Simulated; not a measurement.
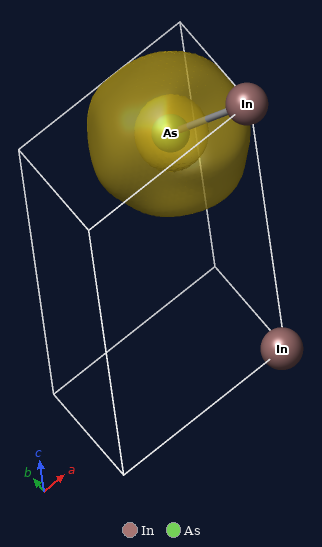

The picture shows: InAs. Isosurface of the electron localisation function at 0.55 (yellow), seen slightly off an axis. Only the valence region is drawn (cores and ρ < 0.01 e/Å³ removed). Sticks mark near contacts.

Space group P1; not relaxed (largest force 1.2 eV/Å).

Theory: DFT LDA, scalar-relativistic, plane waves, PAW.

Core electrons are frozen (PAW), and the valence fields are smoothed inside the atomic spheres.

### What do the ELF domains correspond to?

The ELF exceeds this value in one region on As in which the atom's valence shell and bonds are merged, counted in one cell of 2 atoms. Regions shared between cells count once.

Values along some short contacts:
In–As (2.49 Å): the ELF is about 0.50 at the midpoint. In–As (2.59 Å): the ELF is about 0.55 at the midpoint.

Timing: the LDA single point behind this (2 atoms in its input) needed 4.5 min (wall time) on one thread of Arm Neoverse N1, with a peak memory of 1.5 GiB. The host was shared, so the time is rough. The program was a development build.
